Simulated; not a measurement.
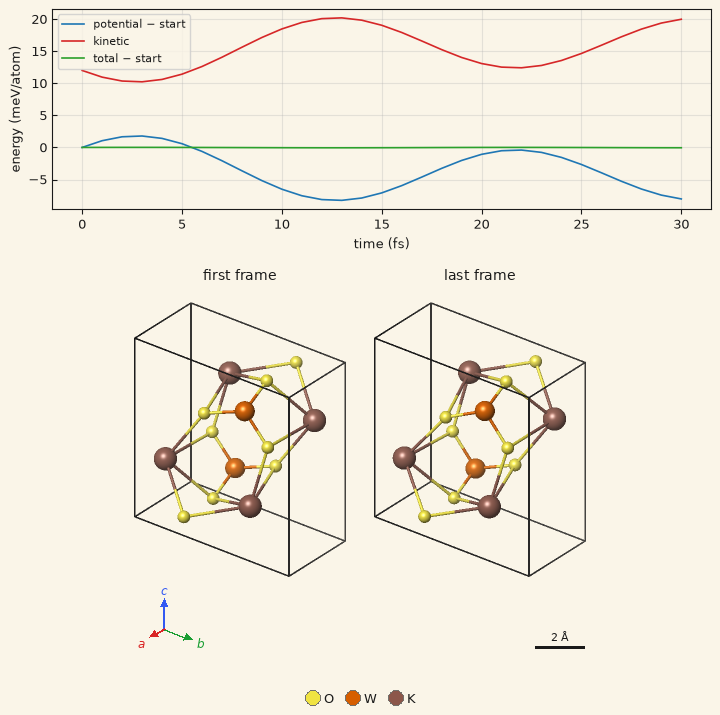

First-principles dynamics of a 14-atom cell of K2WO4 (set up in C2/m), 30 fs long. The picture is a ball-and-stick view of the reduced simulation cell, seen slightly off an axis. Bonds to atoms that aren't drawn are left out. Lengths and directions refer to the drawn axes.

All numbers below come from DFT, PAW plane waves, PBE. Run with plane-wave cutoff 420 eV; k-point mesh 3 × 3 × 2; Fermi-Dirac smearing 0.1 eV; constant energy (NVE); velocities drawn for 100 K; time step 1 fs.

Q: Is this trajectory numerically sound?

A: The total energy stays between −0.053 and 0.0096 meV per atom of its start. A straight-line fit has a slope that amounts to −0.023 meV per atom over 30 fs (0.2 % of the mean kinetic energy), and the ripple about it is 0.6 % of the kinetic energy's fluctuation. With a drift under 2 % and a ripple under 7 %, the integration is accurate. Over the second half the temperature averages 132 K (spread ±21 K). The potential energy in the second half lies on average 3.8 meV per atom below the first frame.

Cost: the run behind this (14 atoms in its input) took 2.8 min of wall time on 2 threads (processor not recorded). Launch command: `dft run input.yaml --threads 2 --pin off --max-ram 2560MiB --backend cpu --events-out ev --progress --plain --runs-dir out`. The program was a development build.
